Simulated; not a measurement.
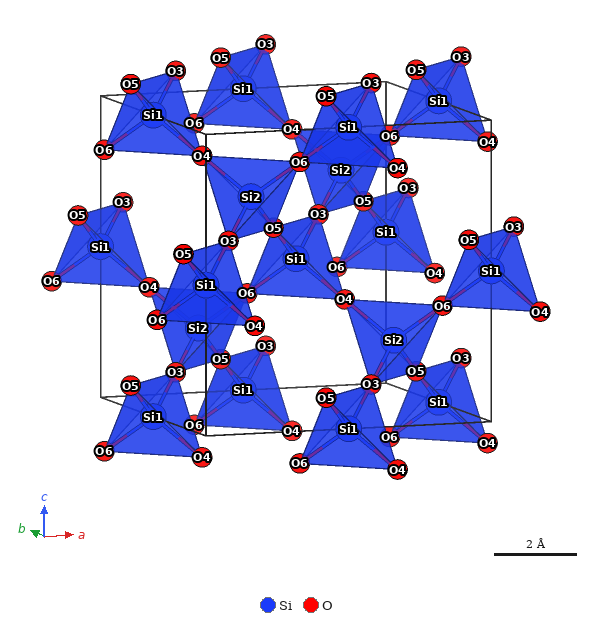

Fig. 1: The structure as given in the input (polyhedral view of the cell 4 times as large as that of the calculation, set on its symmetry axes, seen slightly off an axis; polyhedra are completed across the faces of the cell; atoms are numbered from 1 in the order of the input).

# SiO2: a changed input and its effect

System: SiO2 (6 atoms in the cell).
Method of run A: DFT, LDA, plane waves, PAW, no spin polarisation.

The structure derives from an entry of the Crystallography Open Database. Text and figures count atoms from 1; the logs count them from 0 in places.

Input file, run A:
```yaml
crystal:
  lattice:
    - [0.0, 3.7303723276, 3.7303723276]
    - [3.7303723276, 0.0, 3.7303723276]
    - [3.7303723276, 3.7303723276, 0.0]
  atoms:
    - { symbol: Si, position: [0.5, 0.5, 0.5] }
    - { symbol: Si, position: [0.75, 0.75, 0.75] }
    - { symbol: O, position: [0.625, 0.625, 0.625] }
    - { symbol: O, position: [0.125, 0.625, 0.625] }
    - { symbol: O, position: [0.625, 0.625, 0.125] }
    - { symbol: O, position: [0.625, 0.125, 0.625] }
basis:
  ecutwfc: 420
kpoints:
  mp_grid: { grid: [6, 6, 6] }
hamiltonian:
  xc: lda
scf:
  occupations: { method: gaussian, width: 0.02 }
  n_extra_bands: 1
output:
  forces: true
  eigenvalues: true
  stress: true
```

Launched with:
```bash
dft run input.yaml --threads 1 --pin off --max-ram 2560MiB --backend cpu --events-out ev --progress --plain --runs-dir out
```

Hardware: 1 thread of Arm Neoverse V1, 24 GiB of memory available, shared host.

Output, shortened to warnings, some set-up lines, iterations and results (run A):
```
Basis set: ecut = 420 eV, 2085 PW (Γ)
Symmetry: 48 space group operations
k-points: 16 of 216
Initial density: superposition of atomic densities (neutral atoms: chi_scale 0, normalization atom), corrected by the library's trained network
[...]
SCF iter   1: F=—  HF=-3445.263209 eV  |F-HF|=—  |Δ(HF+E_count)|=         —  Δρ=1.19e-2  dr2=1.32e-1  ethr=1.77e-3  ⟨swp⟩=8.1  Hψ=1791  notcnv=0
SCF iter   2: F=—  HF=-3445.229636 eV  |F-HF|=—  |Δ(HF+E_count)|=   3.36e-2  Δρ=5.81e-3  dr2=1.71e-2  ethr=4.12e-4  ⟨swp⟩=2.2  Hψ=637  notcnv=0
SCF iter   3: F=—  HF=-3445.223713 eV  |F-HF|=—  |Δ(HF+E_count)|=   5.92e-3  Δρ=1.21e-3  dr2=6.08e-4  ethr=5.34e-5  ⟨swp⟩=2.1  Hψ=523  notcnv=0
SCF iter   4: F=—  HF=-3445.223435 eV  |F-HF|=—  |Δ(HF+E_count)|=   2.78e-4  Δρ=1.00e-4  dr2=5.52e-6  ethr=1.90e-6  ⟨swp⟩=2.3  Hψ=542  notcnv=0
SCF iter   5: F=—  HF=-3445.223436 eV  |F-HF|=—  |Δ(HF+E_count)|=   1.34e-6  Δρ=9.46e-6  dr2=2.33e-8  ethr=1.73e-8  ⟨swp⟩=2.9  Hψ=529  notcnv=0
SCF iter   6: F=-3445.223436 eV  HF=-3445.223436 eV  |F-HF|=6.59e-11  |Δ(HF+E_count)|=   2.53e-8  Δρ=4.59e-7  dr2=1.34e-10  ethr=7.29e-11  ⟨swp⟩=2.8  Hψ=1089  notcnv=0
SCF 1 converged in 6 iterations: F = -3445.223436 eV  dr2 = 1.34e-10
SCF converged after 6 iterations
Free energy (F): -3445.223436 eV
Harris-Foulkes:  -3445.223436 eV  (|F-HF|=6.59e-11)
Internal energy: -3445.223436 eV  (E = F + TS)
E sigma→0 (E₀):  -3445.223436 eV
Fermi energy:    2.351229 eV
--- Per-component energies (eV) ---
  E_band       = -230.785293
  E_kinetic    = 798.307422
  E_local      = -2631.977217  (includes V_loc(G=0)·N_el)
  E_nonlocal   = 249.783239
  E_hartree    = 989.992242
  E_xc         = -399.770446
  E_vxc        = -467.707208  (∫ρ·V_xc dr)
  E_paw        = -1566.219526  (= ΣΔE_a)
  E_vpaw       = -159.186486  (= ΣTr[D̂ρ^β])
  E_aug_tail   = 0.010545  (compensation charges beyond the density's cutoff)
  E_ewald      = -885.906043
  E_core_change = 0.556347  (= ΣΔE_core)
  E_smearing   = -0.000000  (= −TS)
  E_closure    = -0.000000  (closes the sum)
  Σ components = -3445.223436   (vs F -3445.223436, Δ=0.00e0)
--- Forces (eV/Å), atoms counted from 1 ---
  atom   1  Si     0.00000000     0.00000000    -0.00000000
  atom   2  Si    -0.00000000     0.00000000    -0.00000000
  atom   3  O      0.00000000    -0.00000000     0.00000000
  atom   4  O      0.00000000    -0.00000000     0.00000000
  atom   5  O      0.00000000    -0.00000000    -0.00000000
  atom   6  O      0.00000000    -0.00000000     0.00000000
  max |Σ_I F_I| component: 4.16e-17 eV/Å
--- Stress (GPa, compression-positive) ---
       -4.871754       0.000000      -0.000000
        0.000000      -4.871754      -0.000000
        0.000000      -0.000000      -4.871754
  P = ⅓ Tr σ = -4.8718 GPa (-48.718 kbar)
```

The input of run B differs as follows (lines with − go, lines with + come):
```diff
-  xc: lda
+  xc: pbe
-  n_extra_bands: 1
+  eigensolver: { kind: davidson }
```

How does run B compare with run A?

The total energies belong to different methods, so their difference says nothing on which is more stable or more accurate. The gap on the mesh goes from 5.23 to 5.37 eV. The pressure goes from −4.87 to 0.01 GPa. The functional changes from LDA to PBE. Along LDA, PBEsol, PBE and RPBE the binding weakens and the preferred volume grows, so the same cell is under more pressure with the later ones. The number of SCF iterations is the same. On the same kind of shared host run B took about 1.5 times as long.

Output, shortened to warnings, some set-up lines, iterations and results (run B):
```
Basis set: ecut = 420 eV, 2085 PW (Γ), exchange–correlation on 72×72×72 points (8 copies of the dense FFT grid, shifted against one another)
Symmetry: 48 space group operations
k-points: 16 of 216
Initial density: superposition of atomic densities (neutral atoms: chi_scale 0, normalization atom), corrected by the library's trained network
[...]
SCF iter   1: F=—  HF=-3548.112868 eV  |F-HF|=—  |Δ(HF+E_count)|=         —  Δρ=1.31e-3  dr2=1.26e-3  ethr=1.77e-3  ⟨swp⟩=10.0  Hψ=1985  notcnv=0
SCF iter   2: F=—  HF=-3548.113907 eV  |F-HF|=—  |Δ(HF+E_count)|=   1.04e-3  Δρ=3.80e-4  dr2=5.89e-5  ethr=1.84e-7  ⟨swp⟩=2.9  Hψ=1813  notcnv=0  defer=3
SCF iter   3: F=—  HF=-3548.114220 eV  |F-HF|=—  |Δ(HF+E_count)|=   3.13e-4  Δρ=1.82e-4  dr2=1.32e-5  ethr=1.84e-7  ⟨swp⟩=3.0  Hψ=799  notcnv=0
SCF iter   4: F=—  HF=-3548.114300 eV  |F-HF|=—  |Δ(HF+E_count)|=   8.02e-5  Δρ=2.52e-5  dr2=3.16e-7  ethr=4.13e-8  ⟨swp⟩=3.0  Hψ=837  notcnv=0
SCF iter   5: F=-3548.114300 eV  HF=-3548.114300 eV  |F-HF|=1.43e-8  |Δ(HF+E_count)|=   4.77e-9  Δρ=4.36e-6  dr2=8.14e-9  ethr=9.88e-10  ⟨swp⟩=3.0  Hψ=774  notcnv=0
SCF iter   6: F=-3548.114300 eV  HF=-3548.114300 eV  |F-HF|=3.37e-10  |Δ(HF+E_count)|=   1.71e-8  Δρ=9.07e-7  dr2=3.09e-10  ethr=2.54e-11  ⟨swp⟩=3.1  Hψ=777  notcnv=0
SCF 1 converged in 6 iterations: F = -3548.114300 eV  dr2 = 3.09e-10
  Residual-converged pass: ⟨swp⟩=2.9  Hψ=577  notcnv=0  max |occ|·‖R‖ = 6.4e-6 eV (tolerance 6.7e-6 eV)  dr2=3.32e-10  dr2_onsite=1.06e-11  max |Δocc| = 0.0e0
SCF converged after 6 iterations
Free energy (F): -3548.114300 eV
Harris-Foulkes:  -3548.114300 eV  (|F-HF|=3.37e-10)
Internal energy: -3548.114300 eV  (E = F + TS)
E sigma→0 (E₀):  -3548.114300 eV
Fermi energy:    2.744558 eV
--- Per-component energies (eV) ---
  E_band       = -221.872884
  E_kinetic    = 803.793476
  E_local      = -2631.792880  (includes V_loc(G=0)·N_el)
  E_nonlocal   = 239.628883
  E_hartree    = 996.416677
  E_xc         = -407.335099
  E_vxc        = -472.660237  (∫ρ·V_xc dr)
  E_paw        = -1662.929676  (= ΣΔE_a)
  E_vpaw       = -153.686169  (= ΣTr[D̂ρ^β])
  E_aug_tail   = 0.010362  (compensation charges beyond the density's cutoff)
  E_ewald      = -885.906043
  E_smearing   = -0.000000  (= −TS)
  E_closure    = -0.000000  (closes the sum)
  Σ components = -3548.114300   (vs F -3548.114300, Δ=0.00e0)
--- Forces (eV/Å), atoms counted from 1 ---
  atom   1  Si    -0.00000000     0.00000000    -0.00000000
  atom   2  Si    -0.00000000     0.00000000    -0.00000000
  atom   3  O      0.00000000    -0.00000000    -0.00000000
  atom   4  O      0.00000000     0.00000000    -0.00000000
  atom   5  O      0.00000000    -0.00000000     0.00000000
  atom   6  O      0.00000000    -0.00000000    -0.00000000
  max |Σ_I F_I| component: 7.40e-17 eV/Å
--- Stress (GPa, compression-positive) ---
        0.005475       0.000000       0.000000
        0.000000       0.005475      -0.000000
        0.000000       0.000000       0.005475
  P = ⅓ Tr σ = 0.0055 GPa (0.055 kbar)
```

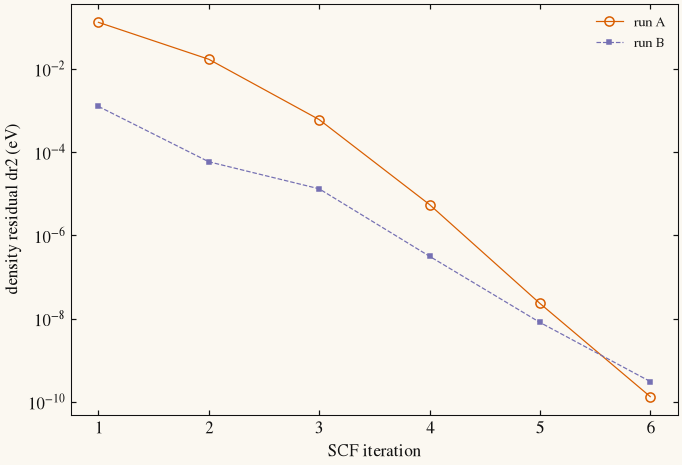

Fig. 2: Convergence of the two runs: density residual dr2 against the SCF iteration. Run A takes 6 iterations in all, and run B takes 6.

The two runs side by side:

| quantity | run A | run B |
| --- | --- | --- |
| outcome | converged | converged |
| free energy per atom (eV) | −574.2039 | −591.3524 |
| gap on the mesh (eV) | 5.23 | 5.37 |
| pressure (GPa) | −4.87 | 0.01 |
| largest force (eV/Å) | 0.000 | 0.000 |
| SCF iterations | 6 | 6 |
| irreducible k-points | 16 | 16 |
| plane waves at Γ | 2085 | 2085 |
| wall time (shared host) | 2 s | 3 s |
